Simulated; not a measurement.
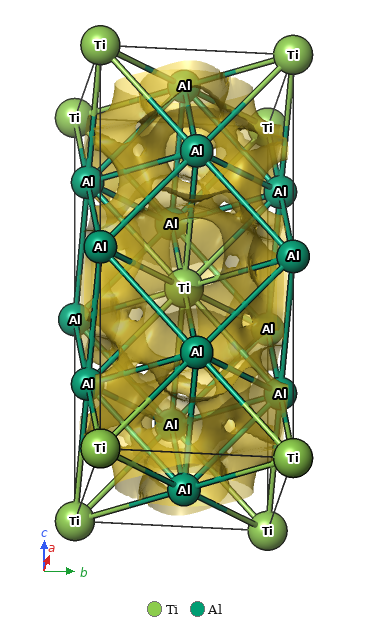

*TiAl$_{3}$. Isosurface of the ELF at 0.6 (yellow), seen at an oblique angle. Core shells and regions of very low density are left out. Sticks mark near contacts.*

Space group I4/mmm; a cell that goes back to a database of computed crystals (as listed there, or changed since), not necessarily the ambient phase; computed pressure about 5 GPa in this cell.

All numbers below come from Kohn-Sham DFT of a periodic cell, PBE, built-in PAW.

Core electrons are frozen (PAW), and the valence fields are smoothed inside the atomic spheres.

Identify the bonds, lone pairs and shells in this picture.

At this value the surface marks out one network that runs through the whole crystal, counted in one cell of 8 atoms. Regions shared between cells count once. Along the contacts the grid gives the following. Ti–Al (2.68 Å): the ELF is about 0.35 at the midpoint. Al–Al (2.68 Å): the ELF peaks at about 0.70 between the atoms.

Metal or insulator at this level of theory?

It is gapless in this calculation (a metal or semimetal).

Time and hardware: a run of the PBE single point behind this (4 atoms in its input) needed 6 s (wall time) on one thread of Intel Xeon at 2.3 GHz, with a peak memory of 0.43 GiB. The host was shared, and the program was a development build.
